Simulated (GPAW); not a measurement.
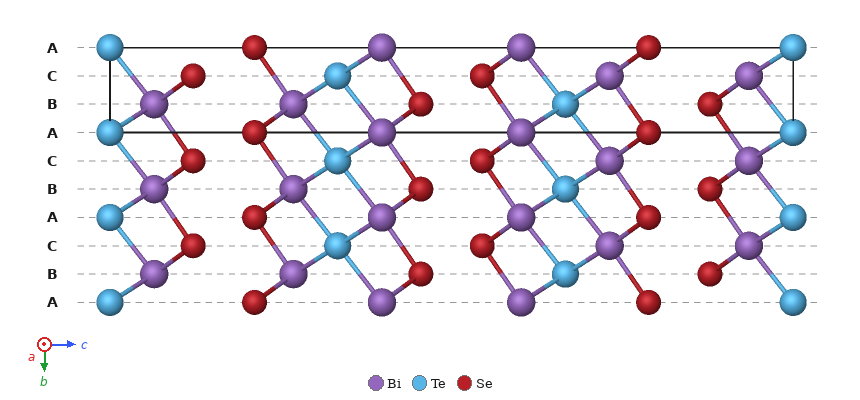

Projection along an edge of the hexagonal mesh, stacking direction c to the right. The dashed lines mark the three columns A (0, 0), B (1/3, 2/3) and C (2/3, 1/3). The sequence starts with the first layer at or above the cell's origin.

Bi₂TeSe₂ (space group R-3m, No. 166): an entry of the Crystallography Open Database, as set up for an electronic-structure calculation.

Question: List the layers of one repeat.

Answer: Te(A) – Bi(B) – Se(C) – Se(A) – Bi(B) – Te(C) – Bi(A) – Se(B) – Se(C) – Bi(A) – Te(B) – Bi(C) – Se(A) – Se(B) – Bi(C) (15 layers in 29.14 Å).

Question: How are the Se and Te layers alone stacked?

Answer: Se and Te layers alone: ACACBCBAB, a mixed type, (chh) in Jagodzinski's notation.

Question: Which positions between or in the Se and Te layers do the other atoms fill?

Answer: Bi: six octahedral sites (per hexagonal cell). Three of the nine gaps between Se and Te layers are empty, 2.62 Å wide.

Time and hardware: the PBE single point behind this (5 atoms in its input) took 13 min (wall time) on one thread of Arm Neoverse V1. The host was shared, so the time is rough.
